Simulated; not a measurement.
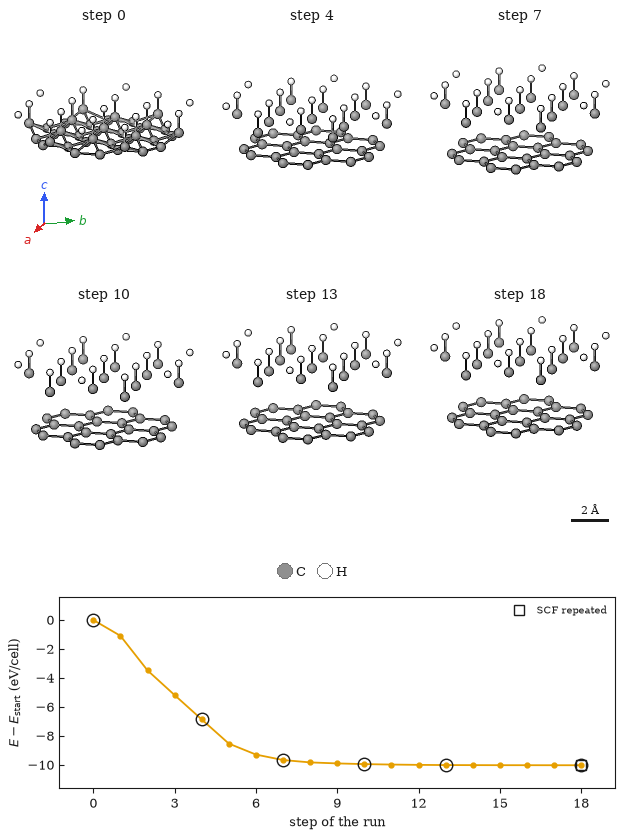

Frames of a constrained relaxation of a slab of composition HC$_{9}$ (cut from the P6_3/mmc phase), marked on the history of the run. Style: ball-and-stick. Shown: the atoms within 5.0 Å of the atom that moves most (axes of the 3 × 3 repeat of the cell, outlined in the plane, without the vacuum), slightly off an axis.

Case: CH put at a hollow C-C site. The slab is the (0 0 1) face of C with CH on it. 4 atoms are held fixed.

Computed with DFT PBE+D3(BJ), scalar-relativistic, plane waves, PAW. (plane-wave cutoff 420 eV; k-point mesh 12 × 12 × 1; occupations gaussian; smearing width 0.1 eV; no spin polarisation; dipole correction; atoms relaxed in a fixed cell; force threshold 0.03 eV/Å; at most 70 steps)

What happens along the run?

The energy falls by 10.022 eV per cell of the calculation in 17 accepted moves (18 points after the start). Largest force component: 11 eV/Å at the start, 0.0052 eV/Å at the end. 1 step only repeated the SCF at the same geometry. The largest moves, 2.63 Å, are those of C and H atoms. Largest moves by element: H 2.63 Å, C 2.61 Å. The cell stays as it was. Some distances before and after: C–C 1.522 → 3.443 Å, C–H 1.100 → 1.123 Å. Near contacts open, among them: C–C (1.52 → 3.44 Å). From step 0 to 4: C atoms move most (0.58 Å), energy −6.861 eV per cell of the calculation. From step 4 to 7: the H atom moves most (0.59 Å), energy −2.801 eV per cell of the calculation. From step 7 to 10: the H atom moves most (0.59 Å), energy −0.282 eV per cell of the calculation. From step 10 to 13: C and H atoms move most (0.57 Å), energy −65.6 meV per cell of the calculation. From step 13 to 18: C and H atoms move most (0.39 Å), energy −11.7 meV per cell of the calculation.

| step | E − E(0), meV/atom | largest force component, eV/Å | note |
| --- | --- | --- | --- |
| 0 | 0.00 | 11.0415 |  |
| 1 | -109.23 | 9.7347 |  |
| 2 | -347.68 | 5.0312 |  |
| 3 | -518.24 | 3.3640 |  |
| 4 | -686.15 | 2.6932 |  |
| 5 | -852.87 | 1.8251 |  |
| 6 | -928.57 | 1.5153 |  |
| 7 | -966.27 | 1.2437 |  |
| 8 | -982.69 | 0.8063 |  |
| 9 | -989.66 | 0.5155 |  |
| 10 | -994.45 | 0.2148 |  |
| 11 | -997.54 | 0.1346 |  |
| 12 | -999.70 | 0.2345 |  |
| 13 | -1001.01 | 0.0434 |  |
| 14 | -1001.44 | 0.0779 |  |
| 15 | -1001.89 | 0.1443 |  |
| 16 | -1002.00 | 0.1332 |  |
| 17 | -1002.18 | 0.0060 |  |
| 18 | -1002.18 | 0.0052 | same geometry, SCF repeated |

Limits of the set-up: the periodic images lie only 2.5 Å apart, so the values are limited by the cell's size.

Time and hardware: the PBE+D3(BJ) relaxation behind this (10 atoms in its input) took 80 s (wall time) on 2 threads of AMD EPYC 7R43 (Zen 3), with a peak memory of 0.49 GiB. The command was `dft run input.yaml --threads 2 --pin off --max-ram 5120MiB --backend cpu --events-out ev --progress --plain --runs-dir out`. The host was shared, so the time is rough. The program was a development build.
